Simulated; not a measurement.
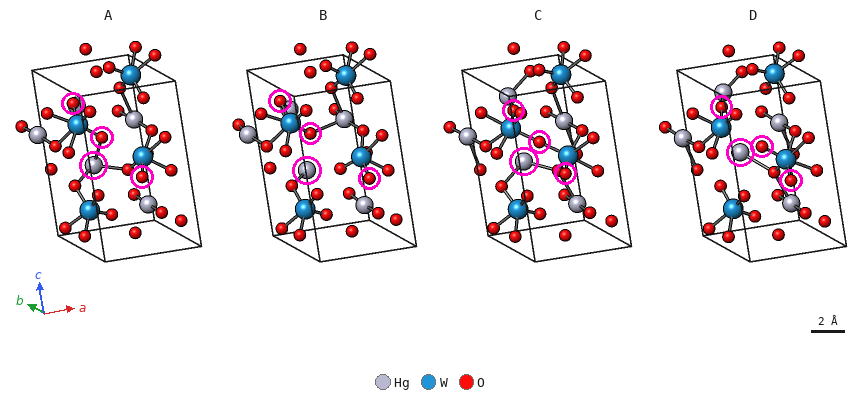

4 geometries from a converged minimum-energy path of a defect cell of composition Hg4W4O15 with an O vacancy (23 atoms in the cell), shuffled. A ball-and-stick model of the simulation cell (origin moved), seen slightly off an axis. The atoms that move most are ringed. Bonds to atoms that aren't drawn are left out.

Level of theory: DFT, PAW plane waves, PBE. Run with plane-wave cutoff 420 eV; k-point mesh 3 × 3 × 2; Gaussian smearing 0.1 eV; 3 movable images; climbing image; force threshold 0.1 eV/Å; iteration limit 40.

**Which of them lies highest in energy?**

C. In order along the path, whose images run from 0 to 4: D (image 1, +1.10 eV), C (image 2, +1.41 eV), A (image 3, +1.10 eV), B (image 4, 0.00 eV). An O atom travels furthest, 3.44 Å from end to end, along +b, on a straight line. At the highest image its nearest neighbour (W) is 1.96 Å away, against 1.79 Å at the start, and the surrounding atoms stand up to 1.24 Å off the mean of their end positions.

Limits of the set-up: the periodic images lie only 6.0 Å apart, so the values are limited by the cell's size.

Cost: the run behind this (23 atoms in its input) took 22 min of wall time on 4 threads of AMD EPYC 7R13 (Zen 3). Command: `dft run input.yaml --threads 4 --pin off --max-ram 8192MiB --backend cpu --events-out ev --progress --plain --runs-dir out`. The host was shared, and the program was a development build.
